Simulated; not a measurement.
P

The calculation's input:

```
crystal:
  lattice:
    - [3.28372772, 0.0, 0.0]
    - [0.0, 34.85703099, 0.0]
    - [0.0, 0.0, 4.63208471]
  atoms:
    - { symbol: P, position: [0.0, 0.9745647225, 0.59215072] }
    - { symbol: P, position: [0.0, 0.0340418625, 0.40784928] }
    - { symbol: P, position: [0.5, 0.0254352775, 0.09215072] }
    - { symbol: P, position: [0.5, 0.9659581375, 0.90784928] }
basis:
  ecutwfc: 500
kpoints:
  mp_grid: { grid: [8, 1, 6] }
hamiltonian:
  xc: r2scan
scf:
  occupations: { method: gaussian, width: 0.05 }
output:
  forces: true
  stress: true
  eigenvalues: true
  write_density: true
  write_potential: true
  elf: true
  volumetric_format: npy
```

Command:

```sh
dft run input.yaml --threads 2 --pin off --max-ram 5120MiB --backend cpu --events-out ev --progress --plain --runs-dir out
```

Below, planes, directions and counts refer to the conventional cell (a = 3.28 Å, b = 34.86 Å, c = 4.63 Å, α = 90.00°, β = 90.00°, γ = 90.00°).

Space group Pmn2₁; a cell that goes back to a database of computed crystals (as listed there, or changed since), not necessarily the ambient phase; not relaxed (largest force 0.6 eV/Å).

Level of theory: DFT r2SCAN, scalar-relativistic, plane waves, PAW.

The density is the valence pseudo-density of a PAW calculation; it isn't the true density close to the nuclei.

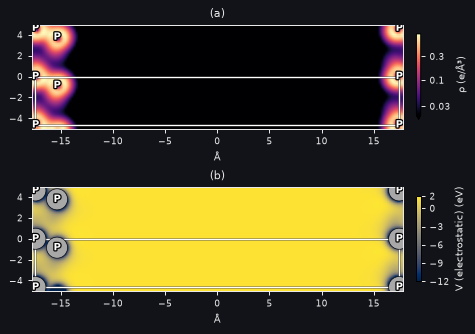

Figure 1. (a) valence electron density; (b) electrostatic potential (local pseudopotential plus Hartree) felt by an electron on the (100) plane of the conventional cell. Grey discs cover the atomic cores in the potential map.

Question: Describe what can be read from this map.

Answer:
- The plane passes through P nuclei.
- P–P (2.24 Å): ρ at the midpoint is about 0.75 e/Å³.
- The density dies away to nearly zero in the voids.
- Outside the cores the potential energy rises away from the atoms and is highest about 2.4 Å from the nearest atoms; its zero is arbitrary.

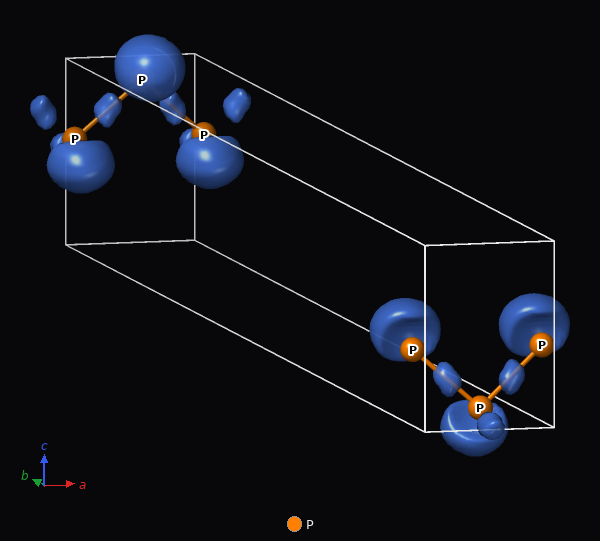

Figure 2. Isosurface of the electron localisation function at 0.85 (blue), seen slightly off an axis. Only the valence region is drawn (cores and ρ < 0.01 e/Å³ removed). Sticks mark near contacts.

Question: Where are the electrons localised?

Answer: At this value the surface marks out six regions between bonded P–P atoms (shared pairs) and four lobes on P, pointing away from the bonds (lone pairs), counted in one cell of 4 atoms. Any copies at cell faces, edges or corners count once.


P–P (2.22 Å): the ELF peaks at about 0.90 between the atoms (localised, covalent bonding).

Question: Does the calculation give a band gap?

Answer: It is gapped, with a Kohn–Sham gap of 1.5 eV on the k-point mesh (the band edges may lie off the mesh, which would make the gap smaller).

Run time: the r2SCAN single point behind this (4 atoms in its input) took 28 s of wall time on 2 threads of Arm Neoverse V1, with a peak memory of 1.4 GiB. The host was shared, so the time is rough. The program was a development build.
